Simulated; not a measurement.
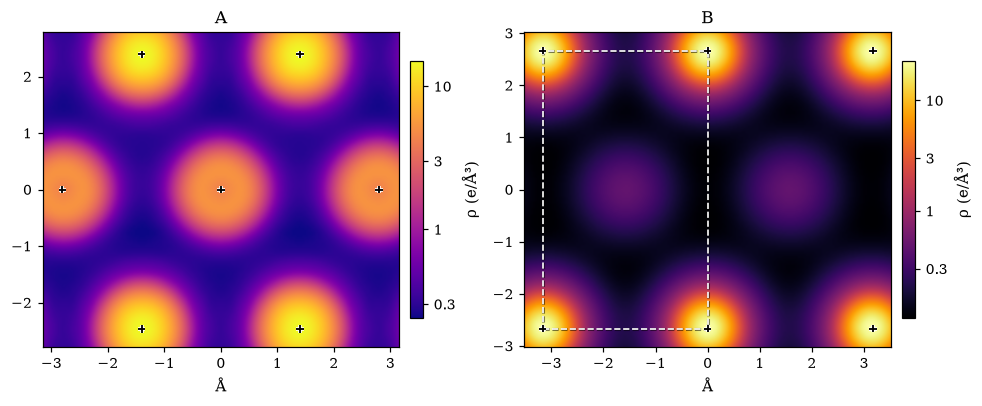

The valence electron density of 2 systems, each on a plane through atoms (crosses mark nuclei in the plane).

These are results of DFT PBEsol, scalar-relativistic, plane waves, PAW, not measurements.

System 1: NbRh, the (100) plane of the conventional cell. Space group Pmma; computed without spin polarisation.

```xyz
4
Lattice="4.5170 0.0000 0.0000 0.0000 2.8030 0.0000 0.0000 0.0000 4.8643" Properties=species:S:1:pos:R:3 pbc="T T T"
Nb    1.1293    0.0000    0.9490
Nb    3.3878    0.0000    3.9153
Rh    1.1293    1.4015    3.3402
Rh    3.3878    1.4015    1.5241
```

System 2: Sb, the (010) plane of the conventional cell. Space group Cmcm; changed on purpose from its base cell (strain -0.0600 x Voigt [1, -1, 0, 0, 0, 0], atoms carried along).

Match each panel to its system.

Panel A is system 1, NbRh: the plane holds Nb and Rh. Nb–Nb (2.80 Å): ρ at the midpoint is about 0.33 e/Å³. Panel B is system 2, Sb: the plane holds Sb. Sb–Sb (3.17 Å): ρ at the midpoint is about 0.21 e/Å³.

Wall time of the runs: PBEsol single point (2 atoms), 28 s on one thread of Arm Neoverse V2; PBEsol cell relaxation (4 atoms), 1.8 min on one thread of virtual AMD Turin (Zen 5). This isn't a like-for-like benchmark. The hosts were shared, and the program was a development build.
